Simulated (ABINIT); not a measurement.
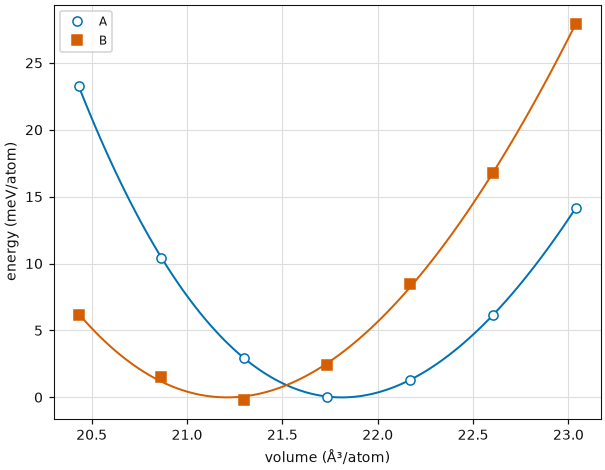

The figure compares two calculations of the energy against volume, each curve from its own zero. The first is for HgS, space group Fm-3m (No. 225).

The cell holds 2 atoms.

Calculation (ABINIT 10.8.3): plane-wave DFT, no spin polarisation; energies at scaled volumes of the given cell, shape and fractions fixed, counted from the fit's minimum, third-order Birch-Murnaghan fit. Level: BLYP with D3.

k mesh 8×8×8; occupations Fermi–Dirac; smearing width 0.05 eV; potentials JTH PAW PBE v2.0; wave cutoff 544.2 eV; program settings ecut fine grid 1088.46 eV.

In the second, the level changes from BLYP with D3 to RPBE with D3. The second calculation uses k mesh 8×8×8.

Which of A and B is the second calculation, and what did the change do?

B. The equilibrium volume falls from 21.81 to 21.21 Å³/atom (−2.8 %) and the bulk modulus falls from 74.1 to 65.7 GPa (−11 %).

For both, limits of the calculation: pressures at fixed basis lie under the slope of the energies; spin-orbit coupling left out, heavy elements.

V0 and the bulk modulus come from third-order Birch–Murnaghan fits.

Wall-clock times with 2 atoms in the input: BLYP+D3 equation of state, 3.7 min on one thread of Arm Neoverse N1; RPBE+D3 equation of state, 4.3 min on one thread of Arm Neoverse V1. Each time covers all that its run computed. The hosts were shared with other jobs.
